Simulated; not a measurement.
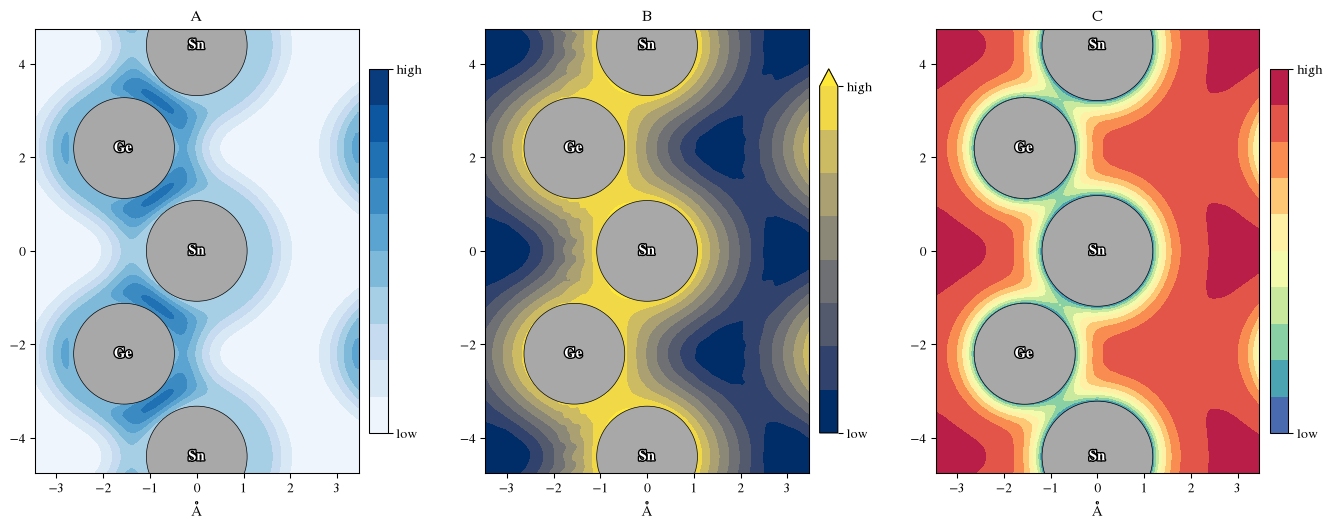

SnGe: 3 fields on the (110) plane of the conventional cell, with unlabelled colour scales. Grey discs cover the atomic cores.

Space group F-43m; a cell that goes back to a database of computed crystals (as listed there, or changed since), not necessarily the ambient phase.

These are results of DFT PBE, scalar-relativistic, plane waves, PAW, not measurements.

> Match the panels to the quantities (electron localisation function, electrostatic potential energy of an electron and valence pseudo-density).

Panel A: electron localisation function. Panel B: valence pseudo-density. Panel C: electrostatic potential energy of an electron (low next to the atoms, rising into the space between them). From the grid: Sn–Ge (2.69 Å): the density is about 0.39 e/Å³ at the midpoint; the ELF peaks at about 0.70 between the atoms.

Time and hardware: the PBE cell relaxation behind this (2 atoms in its input) took 21 s of wall time on one thread of Intel Xeon 6975P-C (Granite Rapids), with a peak memory of 0.47 GiB. The host was shared, and the program was a development build.
